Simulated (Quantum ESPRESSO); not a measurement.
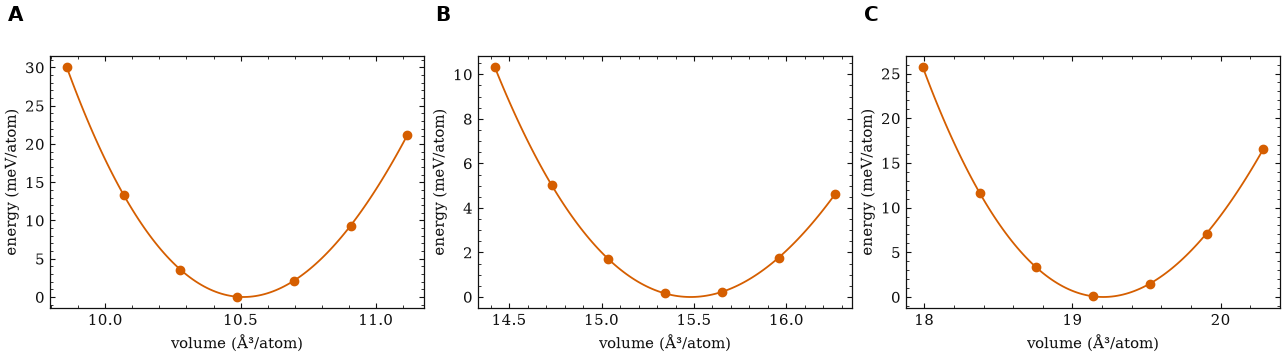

Each panel shows the energy against volume for one of these solids: Li₂S, Fm-3m (No. 225); SiC, P6_3mc (No. 186); TiS₂, P-3m1 (No. 164).

Computed with Quantum ESPRESSO 7.5: plane-wave DFT, no spin polarisation; energies at scaled volumes of the given cell, shape and fractions fixed, counted from the fit's minimum, third-order Birch-Murnaghan fit. Level: PBE.

Match the panels to the solids.

Answer. A is SiC (energy from 0.04 meV/atom to 30.01 meV/atom, V0 10.51 Å³/atom, B0 213 GPa); B is Li₂S (energy from 0.16 meV/atom to 10.31 meV/atom, V0 15.48 Å³/atom, B0 40.7 GPa); C is TiS₂ (energy from 0.08 meV/atom to 25.69 meV/atom, V0 19.21 Å³/atom, B0 95.7 GPa).

For SiC, limits of the calculation: shape and atomic fractions are frozen while scaling, which makes layered, chain and framework solids too stiff.

For TiS₂, limits of the calculation: shape and atomic fractions are frozen while scaling, which makes layered, chain and framework solids too stiff.

Wall-clock times: PBE single point (6 runs, 3 atoms), 9.6 to 11 s each; PBE equation of state (3 runs, 3 to 12 atoms), 71 s to 15 min each. They ran on one thread of AMD EPYC 7B13 (Zen 3) or Intel Xeon 6985P-C (Granite Rapids). Each time covers all that its run computed. The hosts were shared with other jobs, which can slow a run.
